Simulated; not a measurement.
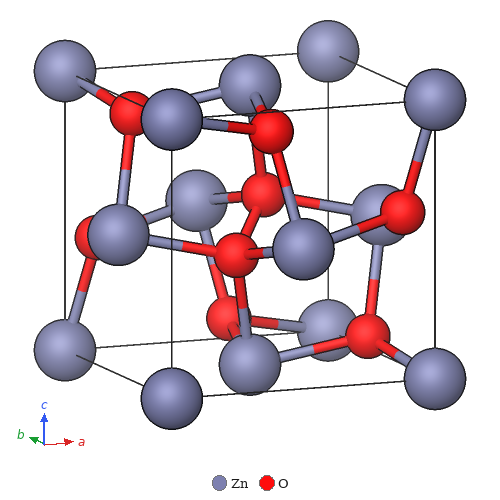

The system is ZnO₂ (Pa-3, No. 205; 12 atoms in the cell); the picture shows the reference structure. The energy is mapped over volume and the cell's shape. Coordinates scanned: (1) volume per atom; (2) length along [111] over the lengths across it, relative to the cubic cell. Nothing is relaxed (fractional coordinates fixed). The grid has 11 × 11 points. Points are written as (first, second). Energies are in meV/atom, from the lowest grid point. The band gap closes in part of the range. All numbers below come from DFT PBEsol, scalar-relativistic, plane waves, PAW. Settings: cutoff 520 eV, k-mesh 6×6×6, gaussian smearing 0.05 eV, no spin polarisation.

Its coordinates:

```
CELL_PARAMETERS angstrom
4.86839 0.00000 0.00000
0.00000 4.86839 0.00000
0.00000 0.00000 4.86839
ATOMIC_POSITIONS crystal
Zn 0.00000 0.50000 0.50000
Zn 0.50000 0.50000 0.00000
Zn 0.50000 0.00000 0.50000
Zn 0.00000 0.00000 0.00000
O 0.41254 0.08746 0.91254
O 0.08746 0.91254 0.41254
O 0.91254 0.41254 0.08746
O 0.58746 0.58746 0.58746
O 0.41254 0.41254 0.41254
O 0.08746 0.58746 0.91254
O 0.91254 0.08746 0.58746
O 0.58746 0.91254 0.08746
```

Range: volume per atom from 8.846 to 10.385 Å³; length along [111] over the lengths across it, relative to the cubic cell from 0.834 to 1.200.

What landscape does the calculation give?

Answer. The lowest grid point is at (9.616 Å³, 1.000). No other kind of well shows on this grid. The highest grid point, (8.846 Å³, 0.834), lies 195 meV/atom above the lowest. Round the minimum the two coordinates are nearly uncoupled.

| second ↓, first → | 8.846 | 9.000 | 9.154 | 9.308 | 9.462 | 9.616 | 9.769 | 9.923 | 10.077 | 10.231 | 10.385 |
| --- | --- | --- | --- | --- | --- | --- | --- | --- | --- | --- | --- |
| 1.200 | 182 | 166 | 154 | 145 | 139 | 136 | 136 | 138 | 142 | 148 | 157 |
| 1.157 | 133 | 117 | 106 | 97 | 92 | 90 | 90 | 93 | 98 | 105 | 114 |
| 1.115 | 92 | 77 | 66 | 58 | 53 | 51 | 52 | 55 | 61 | 68 | 77 |
| 1.075 | 62 | 48 | 37 | 29 | 25 | 23 | 24 | 28 | 33 | 41 | 50 |
| 1.037 | 44 | 30 | 19 | 11 | 7 | 6 | 7 | 11 | 16 | 24 | 34 |
| 1.000 | 38 | 24 | 13 | 6 | 1 | 0 | 1 | 5 | 11 | 19 | 29 |
| 0.964 | 44 | 30 | 19 | 12 | 7 | 6 | 7 | 11 | 17 | 24 | 34 |
| 0.930 | 63 | 48 | 37 | 30 | 25 | 24 | 25 | 28 | 34 | 41 | 51 |
| 0.897 | 94 | 79 | 68 | 60 | 55 | 53 | 54 | 57 | 62 | 69 | 79 |
| 0.865 | 138 | 123 | 111 | 102 | 97 | 94 | 94 | 97 | 102 | 109 | 117 |
| 0.834 | 195 | 178 | 165 | 156 | 150 | 147 | 146 | 148 | 152 | 158 | 166 |

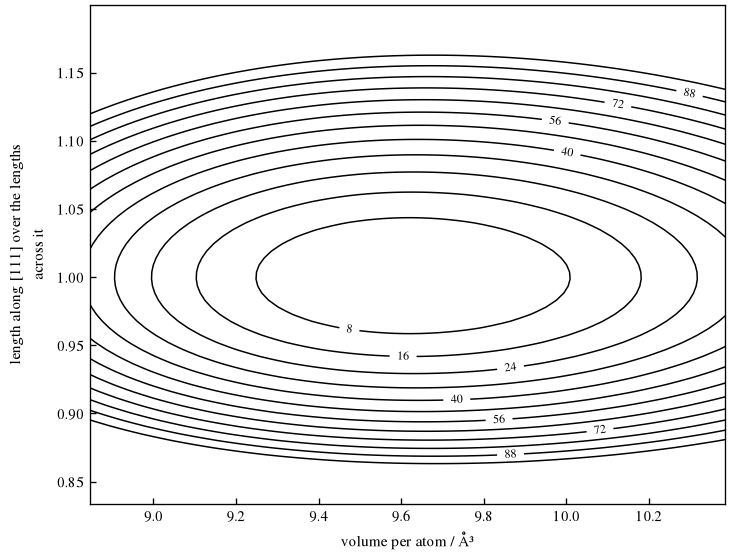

In the figure: contour lines labelled in meV/atom (none above 96). Between grid points the surface is interpolated.

Time for the 121 points that were run: 12 min on 4 threads of Intel(R) Xeon(R) Platinum 8488C (Sapphire Rapids), with other jobs on the host.

PAW datasets: the set soft_1.
